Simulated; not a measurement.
Consider In$_{2}$O$_{3}$.

Input file:

```
crystal:
  lattice:
    - [2.7868374537, 1.6089813541, 4.9097443862]
    - [-2.7868374537, 1.6089813541, 4.9097443862]
    - [0.0, -3.2179627082, 4.9097443862]
  atoms:
    - { symbol: In, position: [0.8574450993, 0.8574450993, 0.8574450993] }
    - { symbol: In, position: [0.6425549007, 0.6425549007, 0.6425549007] }
    - { symbol: In, position: [0.1425549007, 0.1425549007, 0.1425549007] }
    - { symbol: In, position: [0.3574450993, 0.3574450993, 0.3574450993] }
    - { symbol: O, position: [0.0467436738, 0.4532563262, 0.75] }
    - { symbol: O, position: [0.75, 0.0467436738, 0.4532563262] }
    - { symbol: O, position: [0.4532563262, 0.75, 0.0467436738] }
    - { symbol: O, position: [0.9532563262, 0.5467436738, 0.25] }
    - { symbol: O, position: [0.25, 0.9532563262, 0.5467436738] }
    - { symbol: O, position: [0.5467436738, 0.25, 0.9532563262] }
basis:
  ecutwfc: 420
kpoints:
  mp_grid: { grid: [6, 6, 6] }
hamiltonian:
  xc: pbe
scf:
  occupations: { method: gaussian, width: 0.02 }
output:
  forces: true
  stress: true
  eigenvalues: true
  write_density: true
  write_potential: true
  elf: true
  volumetric_format: npy
relax:
  adjacent_minimum: "off"
  f_tol: 0.01
  max_steps: 80
  cell: { stress_tol: 0.05 }
```

Launched as:

```sh
dft run input.yaml --threads 1 --pin off --max-ram 2560MiB --backend cpu --events-out ev --progress --plain --runs-dir out
```

Below, planes, directions and counts refer to the conventional cell (a = 5.58 Å, b = 5.58 Å, c = 14.75 Å, α = 90.00°, β = 90.00°, γ = 120.00°).

The fields are those of the relaxed geometry.

Space group R-3c.

These are results of an electronic-structure code, DFT PBE, scalar-relativistic, plane waves, PAW, not measurements.

Question: What can the converged valence pseudo-density and electron localisation function tell about the bonding?

Answer: In–O (2.16 Å): ρ at the midpoint is about 0.52 e/Å³; the ELF peaks at about 0.80 in the valence shell of O, 0.6 Å from its nucleus, and is about 0.15 at the midpoint (no localised pair shows between them).
In–O (2.29 Å): ρ at the midpoint is about 0.39 e/Å³; the ELF peaks at about 0.85 in the valence shell of O, 0.6 Å from its nucleus, and drops to about 0.15 between the two atoms: no localised pair shows between them.

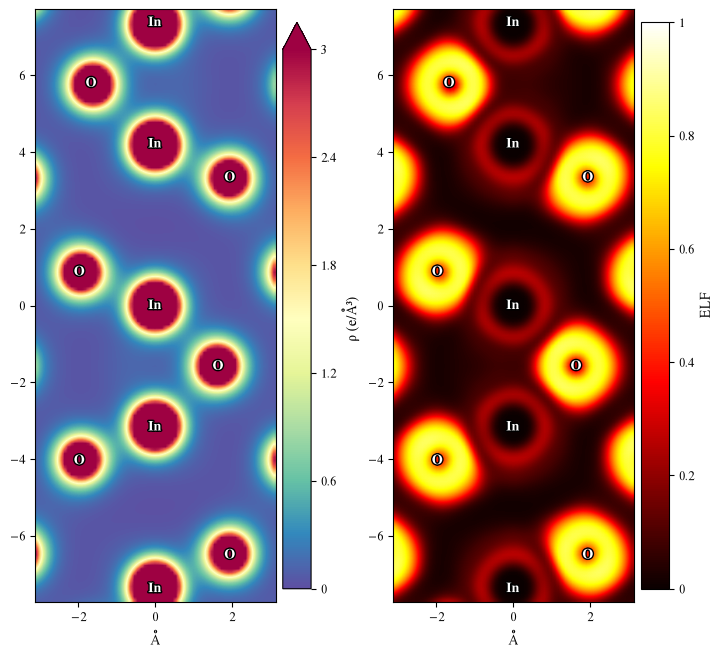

Computed valence pseudo-density and electron localisation function on the (100) plane of the conventional cell, in this order. 

In a PAW calculation such maps are meaningful between the atoms, not at the nuclei.

Run time: the PBE cell relaxation behind this (10 atoms in its input) took 83 s (wall time) on one thread of Intel Xeon at 2.7 GHz, with a peak memory of 0.53 GiB. The host was shared, and the program was a development build.
